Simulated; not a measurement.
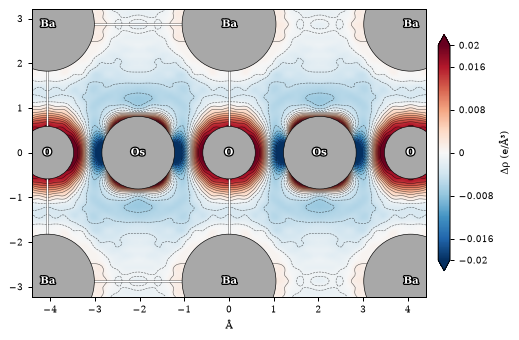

BaOsO$_{3}$. Difference of the valence pseudo-densities of two functionals at the same geometry, on the (011̄) plane of the calculation cell: one of PBE and r2SCAN less the other.

Space group Pm-3m; a structure from a database of computed crystals, not necessarily the ambient phase; computed without spin polarisation.

Both computed with an electronic-structure code (plane waves, PAW), on the same k-point mesh. Grey discs cover the atomic cores.

Q: Which was subtracted from which, and what does the map show?

A: It is r2SCAN less PBE. Against PBE, r2SCAN gives less density around Os (−0.007 e/Å³ on average at 1.1 Å from the nucleus), more density around O (+0.014 e/Å³ on average at 0.7 Å from the nucleus) and a change of −0.016 e/Å³ at the midpoint of Os–O.

Wall time of the runs with 5 atoms in the input: PBE single point, 7.2 s; r2SCAN single point, 13 s. They ran on one thread of Intel Xeon at 2.6 GHz (Ice Lake). This isn't a like-for-like benchmark. The hosts were shared, and the program was a development build.
